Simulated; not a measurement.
## Electronic structure of MgCdTe₂ in real space

```cif
data_structure
_symmetry_space_group_name_H-M 'P 1'
_symmetry_Int_Tables_number 1
_cell_length_a 5.2106
_cell_length_b 5.2106
_cell_length_c 3.0584
_cell_angle_alpha 90.000
_cell_angle_beta 90.000
_cell_angle_gamma 90.000
_cell_volume 83.04
loop_
_atom_site_label
_atom_site_type_symbol
_atom_site_fract_x
_atom_site_fract_y
_atom_site_fract_z
_atom_site_occupancy
Mg1 Mg 0.50000 0.50000 0.50000 1
Cd1 Cd 0.00000 0.00000 0.00000 1
Te1 Te 0.00000 0.50000 0.25584 1
Te2 Te 0.50000 0.00000 0.74416 1
```

Space group P-4m2; a structure from a database of computed crystals, not necessarily the ambient phase; computed pressure about 25 GPa in this cell.

These are results of DFT PBE, scalar-relativistic, plane waves, PAW, not measurements.

The density is the valence pseudo-density of a PAW calculation; it isn't the true density close to the nuclei.

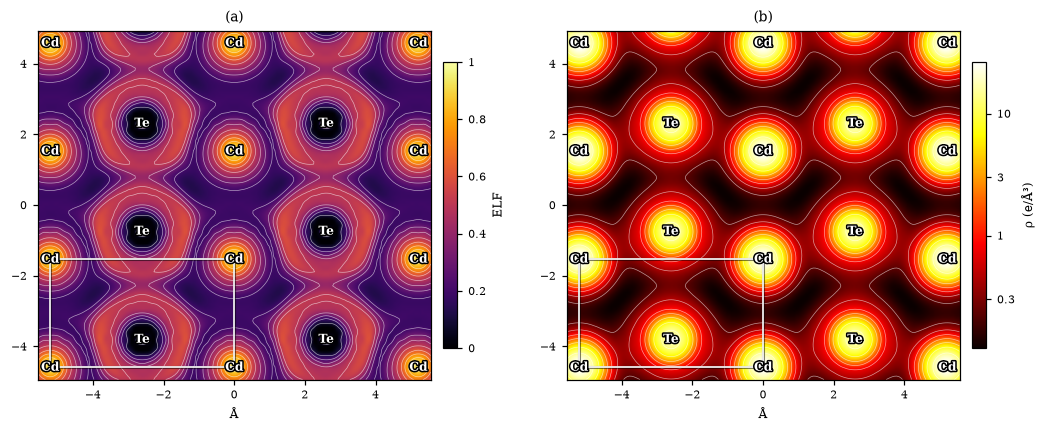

Figure 1. (a) ELF; (b) valence charge density (pseudo) on the (100) plane of the conventional cell.

Q: What do the fields say about this system?

A: The plane passes through Cd and Te nuclei.
Cd–Te (2.72 Å): ρ is about 0.39 e/Å³ halfway; the ELF is about 0.45 at the midpoint.
Te–Te (3.06 Å): ρ at the midpoint is about 0.28 e/Å³; the ELF is about 0.40 at the midpoint.
Between the atoms the lowest density in this plane is 0.12 e/Å³.
The features right at Cd lie inside the PAW spheres, where the map follows smoothed inner orbitals and isn't to be read closely.

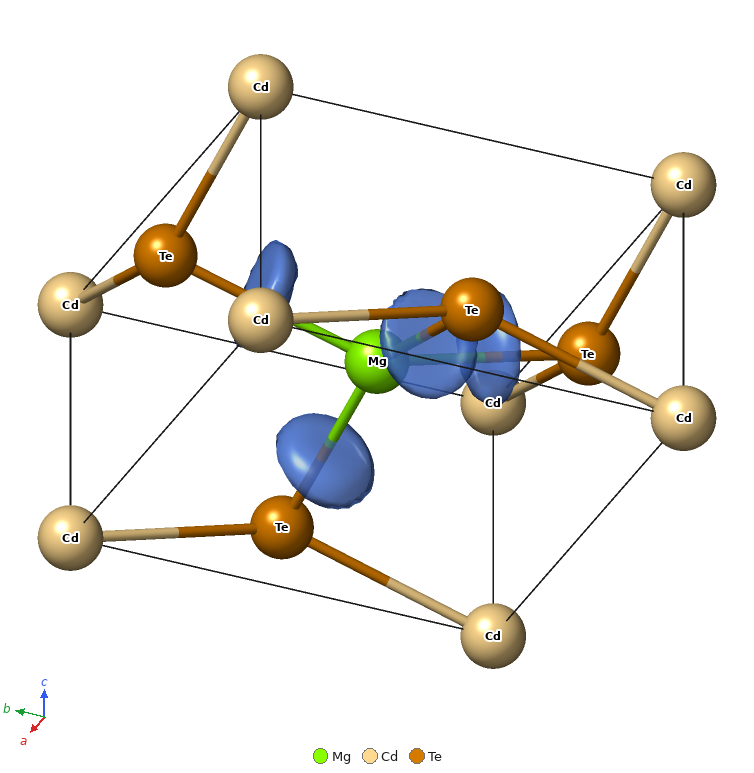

Figure 2. Isosurface of the ELF at 0.7 (blue), seen at an oblique angle. Core shells and regions of very low density are left out. Sticks mark near contacts.

Q: Where are the electrons localised?

A: At this value the surface marks out four lobes of the valence shell of Te pointing towards Mg (polar bonds), counted in one cell of 4 atoms. Regions shared between cells count once.


Mg–Te (2.71 Å): the ELF peaks at about 0.80 in the valence shell of Te, 1.4 Å from its nucleus, and is about 0.80 at the midpoint.

Q: Does the calculation make it a metal, or give it a gap?

A: It has no gap at the Fermi level in this calculation.

Cost: the run behind this (4 atoms in its input) needed 4.3 min on one thread of Arm Neoverse V2, with a peak memory of 0.55 GiB. The command was `dft run input.yaml --threads 1 --pin off --max-ram 2560MiB --backend cpu --events-out ev --progress --plain --runs-dir out`. The host was shared, and the program was a development build.
